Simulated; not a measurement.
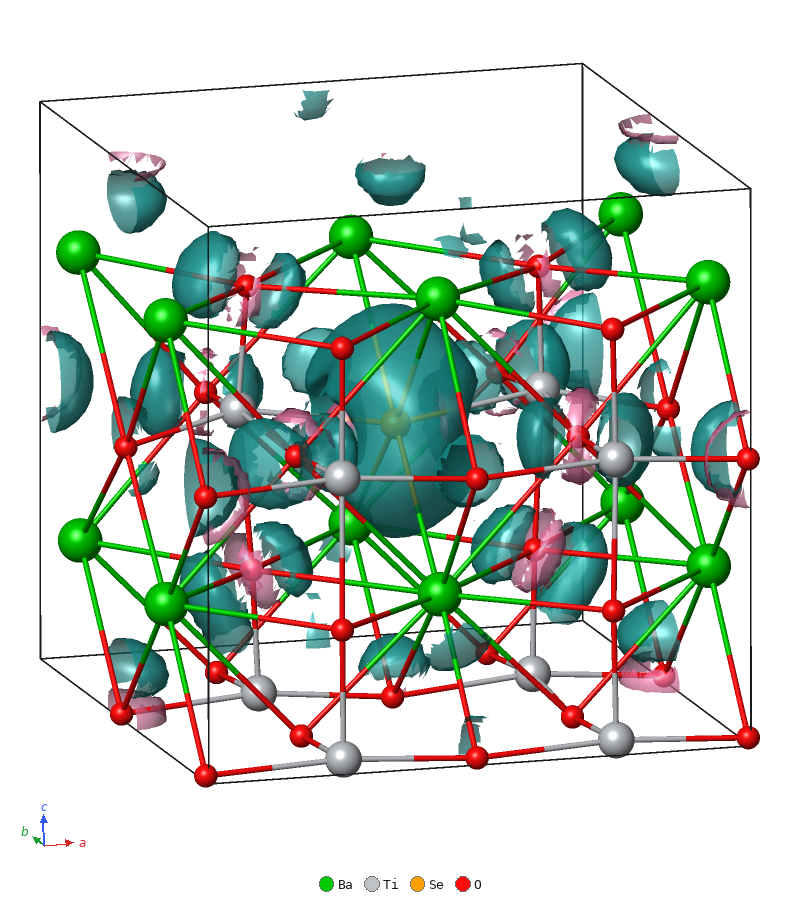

The picture shows: Se on an oxygen site in BaTiO3 (40-site supercell, charge +1 at the neutral defect's positions). Change of density from the neutral defect, for each electron removed, positive where density is lost: teal surfaces at +0.006 and pink ones at −0.006 1/Å³, in the supercell (defect at the centre) seen slightly off an axis (the regions close to the nuclei are left out). Cores are masked to 1.0 Å (Ba), 1.0 Å (Ti), 0.8 Å (Se) and 0.6 Å (O).

Host space group Amm2; k mesh 2×2×2, Gaussian smearing of 0.05 eV; spin-polarised; the charge is compensated by a uniform background, with no correction for the cell's size. Periodic copies of the defect are only 8.0 Å apart, so its states may overlap. The defect started at one place with small seeded moments; other sites and spin states weren't tried.

Level of theory: DFT PBE, scalar-relativistic, plane waves, PAW.

In a PAW calculation such maps are meaningful between the atoms, not at the nuclei.

**Where does the charge come from or go?**

The map is the change of the whole density, so it holds the host's screening as well as the carrier: about 30 % of it stands above the even share that like atoms far from the site hold, and about 55 % lies on the 15 atoms within 3.2 Å of the site, out of 40. The largest shares are on the Se atom at the site (15 %). Shares are sums over atomic cells sized by the Bader volumes. Neither charge state keeps a moment in this calculation; in the one with an odd electron count both spins share partly filled bands, which isn't shown to be the ground state. The charged cell has no gap at its Fermi level and the moment changes by less than the charge: the charge is exchanged largely with partly filled bands or levels, so in this small cell it isn't a clean charge state of the defect, whatever the isolated defect does.

Run times: 2.6 min (charged defect), 9.7 s (perfect supercell) and 2.7 min (neutral defect), on 4 threads of Arm Neoverse V2 (shared host).
